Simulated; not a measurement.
## A point defect in TiO2: an electron-density study

Supercell: a = 8.66 Å, b = 8.66 Å, c = 8.66 Å, α = 117.15°, β = 101.20°, γ = 110.45°.

Theory: DFT PBE, scalar-relativistic, plane waves, PAW.

Core electrons are frozen (PAW), so the maps are meaningful between the atoms, not at the nuclei.

### 1. The defect

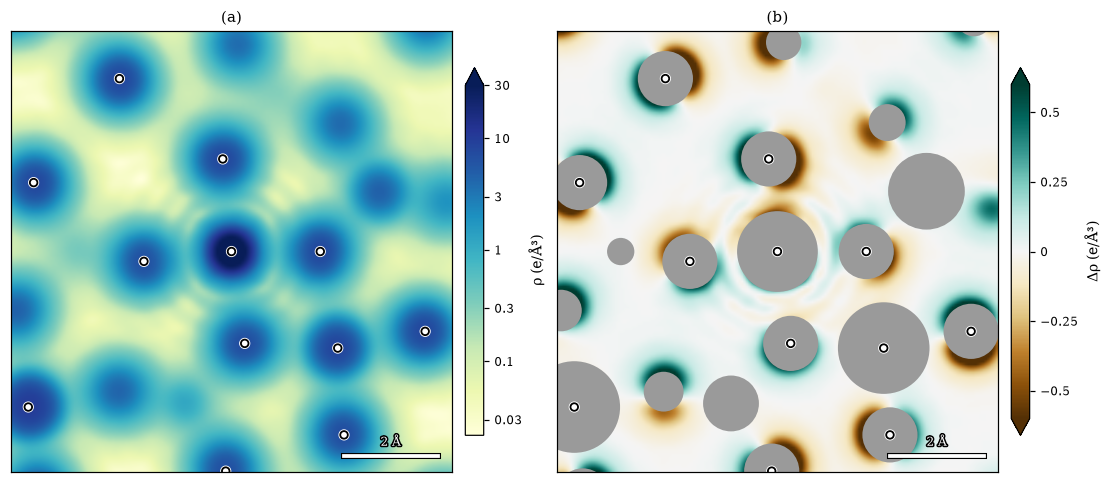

A point defect in TiO2, in a 48-site supercell (relaxed): (a) valence pseudo-density and (b) its difference from the perfect crystal, on a plane through the defect site (centre) and two of its neighbours; periodic copies of the defect may show near the edges. Circles mark nuclei; grey discs cover the cores in (b).

Host space group Pbcn; k mesh 2×2×2, Gaussian smearing of 0.05 eV; spin-polarised. Periodic copies of the defect are only 8.7 Å apart, so its states may overlap. The defect started at one place with small seeded moments; other sites and spin states weren't tried.

Q: Which defect is it: Cu on a titanium site, an oxygen vacancy or interstitial H?

A: Cu on a titanium site: the site holds an atom whose density differs from that of its host twins. Counted by group (filled d shells left out), the cell holds 3 valence electrons fewer than the perfect one.

### 2. Spin

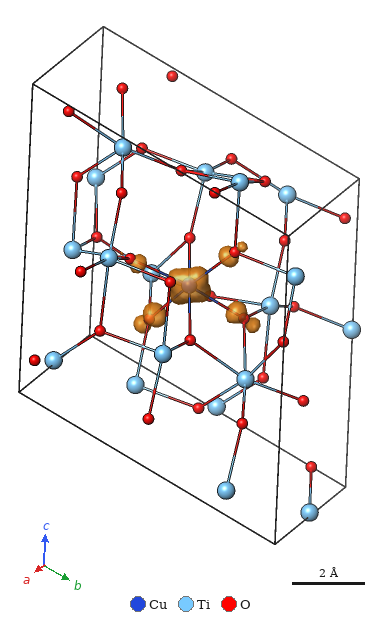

Cu on a titanium site in TiO2 (48-site supercell, relaxed). Spin density (up less down): orange surfaces at +0.15, none at −0.15 e/Å³, in the supercell (defect at the centre) seen slightly off an axis.

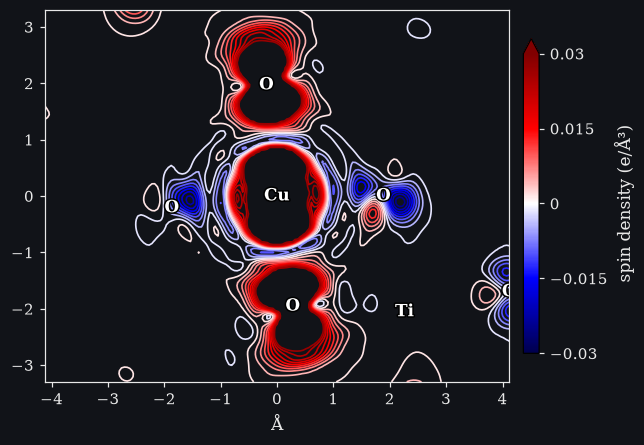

The same field as a map on a plane through the defect site (centre) and two of its neighbours; periodic copies of the defect may show near the edges.

Q: What does the spin density show?

A: The supercell carries 1.0 μB.
The unpaired spin is localised: about 85 % of it stands above the even share that like atoms far from the site hold, and about 90 % lies on the seven atoms within 2.0 Å of the site, out of 48. The largest shares are on the Cu atom at the site (40 %), three O atoms 2.0 Å from the site (40 % together) and one O atom 2.0 Å from the site (10 %).
Shares are sums over atomic cells sized by the Bader volumes, so neighbours' cells catch the tails of the central atom's orbitals, and their own moments can be near zero or opposite.

### 3. Changing the charge

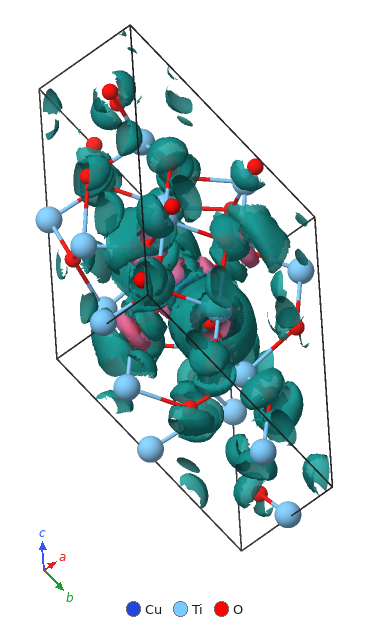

Cu on a titanium site in TiO2 (48-site supercell, charge −1 at the neutral defect's positions). Change of density from the neutral defect, for each electron added, positive where density is gained: teal surfaces at +0.003 and pink ones at −0.003 1/Å³, in the supercell (defect at the centre) seen at an oblique angle (the regions close to the nuclei are left out). Cores are masked to 0.9 Å (Cu), 1.0 Å (Ti) and 0.6 Å (O).

Host space group Pbcn; k mesh 2×2×2, Gaussian smearing of 0.05 eV; spin-polarised; the charge is compensated by a uniform background, with no correction for the cell's size. Periodic copies of the defect are only 8.7 Å apart, so its states may overlap. The defect started at one place with small seeded moments; other sites and spin states weren't tried.

Q: Where does the charge come from or go?

A: The map is the change of the whole density, so it holds the host's screening as well as the carrier: about 20 % of it stands above the even share that like atoms far from the site hold, and about 30 % lies on the seven atoms within 2.0 Å of the site, out of 48. The largest shares are on two O atoms 1.9 Å from the site (15 % together). Shares are sums over atomic cells sized by the Bader volumes. The moment goes from 1.0 to 2.0 μB. The moment changes by about one μB, so the electron added is of one spin; this alone doesn't say whether it belongs to the defect or to a host band.

Time and hardware: 4 timed runs behind this (inputs of 48 atoms) took 10 s to 7 min of wall time each, on 4 threads of AMD EPYC 7R43 (Zen 3). Launch command: `dft run input.yaml --threads 4 --pin off --max-ram 10240MiB --backend cpu --events-out ev --progress --plain --runs-dir out`. The machines were shared, so the times are rough. The program was a development build.
